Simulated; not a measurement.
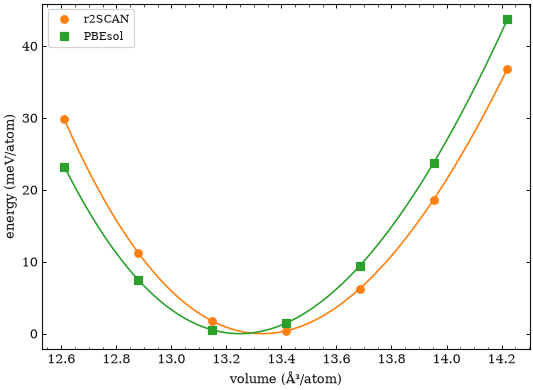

Computed with an electronic-structure code: plane-wave DFT, no spin polarisation; energies at scaled volumes of the given cell, shape and fractions fixed, counted from the fit's minimum, third-order Birch-Murnaghan fit. All runs: no spin polarisation.

| setting | value |
| --- | --- |
| k mesh | 12×12×12 |
| occupations | Fermi–Dirac |
| smearing width | 0.05 eV |
| potentials | built-in PAW |

**Figure.** Energy against volume, with one curve for each functional, for Si₂Mo (space group I4/mmm).

Settings that differ: r2SCAN: density cutoff 2000 eV, wave cutoff 500 eV; PBEsol: density cutoff 1680 eV, wave cutoff 420 eV.

The fitted equilibrium volumes, smallest first, are PBEsol 13.248, r2SCAN 13.330 Å³/atom. The fitted bulk moduli, smallest first, are PBEsol 222.7, r2SCAN 222.9 GPa.

Limits of the calculation: the atomic fractions, and in a volume scan the shape, are frozen while scaling, which makes layered, chain and framework solids too stiff.

Cost: 16 timed runs behind this (inputs of 3 atoms) needed 3.9 to 72 s of wall time each (median 9.3 s), on 2 threads of AMD EPYC (Zen 3). The hosts were shared, and the program was a development build.
